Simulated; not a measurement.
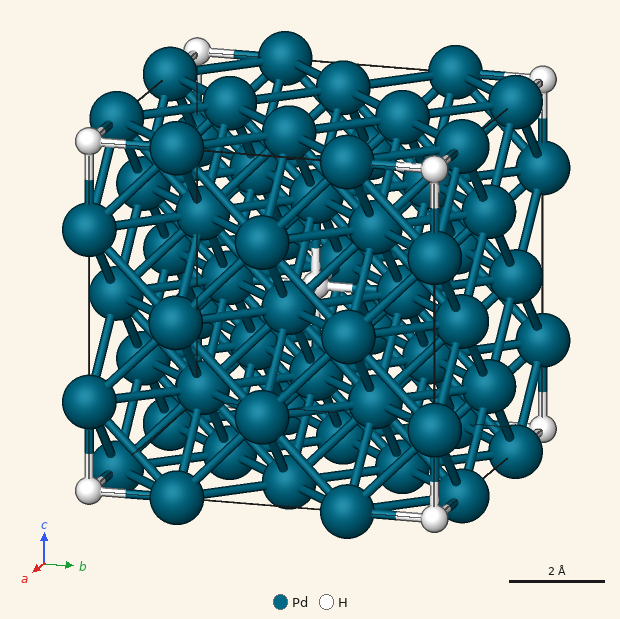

Drawn in the ball-and-stick manner and seen slightly off an axis. The frame is the drawn cell (a repeat of the simulation cell); atoms at its boundary are shown with their periodic copies.

The bonds drawn are H–Pd up to 2.31 Å, Pd–Pd up to 3.10 Å (cut-off distances).

The composition is HPd₁₆.

What are the neighbours of H?

Answer. Six Pd in an octahedral arrangement at about 1.9 Å.

Is the bonded network molecular, chain-like, layered or three-dimensional?

Answer. The bonds build a three-dimensional framework.

The starting point was a structure listed in the Materials Project, repeated into a supercell with a point defect put in. Later steps of the study changed the cell or its atoms. The atoms were relaxed in a fixed cell with DFT LDA, scalar-relativistic, plane waves, PAW.

Cost: the LDA relaxation behind this (17 atoms in its input) took 4.4 min of wall time on 4 threads of Arm Neoverse V1, with a peak memory of 1.6 GiB. The host was shared, so the time is rough. The program was a development build.
